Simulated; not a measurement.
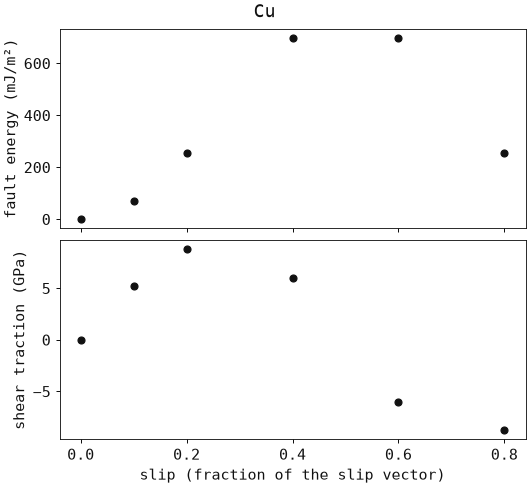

The figure shows the fault energy and shear traction against slip for Cu, space group P6_3/mmc (No. 194).

Cell as given: a = 2.568 Å, b = 4.194 Å, c = 8.896 Å, α = 90.00°, β = 90.00°, γ = 90.00°; 8 atoms.

How it was computed, with an electronic-structure code: rigid slide of a crystal across a plane by tilting cell vector c, one fault a cell, unrelaxed, by plane-wave density functional theory with PAW datasets, free energies less that of the undisturbed cell; scalar-relativistic. Level: PBE, no spin polarisation.

wave cutoff 420 eV; k mesh 23×14×7; occupations Gaussian; smearing width 0.15 eV; k shift (0, 0, 0) (mesh steps); start relaxed; height of the cut 0 (fraction of cell vector c); slip vector (1, 0) (multiples of cell vectors a and b).

The points at slip 0.6 and 0.8 follow from computed ones by symmetry.

The numbers behind the figure:

| slip (fraction of the slip vector) | fault energy (mJ/m²) | shear traction (GPa) |
| --- | --- | --- |
| 0.0 | 0.0 | 0.00 |
| 0.1 | 68.3 | 5.19 |
| 0.2 | 253.1 | 8.79 |
| 0.4 | 697.3 | 6.00 |
| 0.6 | 697.3 | −6.00 |
| 0.8 | 253.1 | −8.79 |

Time and hardware: 4 of the runs behind this (PBE single point; inputs of 8 atoms) needed 90 s to 3.4 min of wall time each, on 2 threads of Arm Neoverse V1. Launch command: `dft run input.yaml --threads 2 --pin off --max-ram 5120MiB --backend cpu --events-out ev --progress --plain --runs-dir out`. The hosts were shared, and the program was a development build.
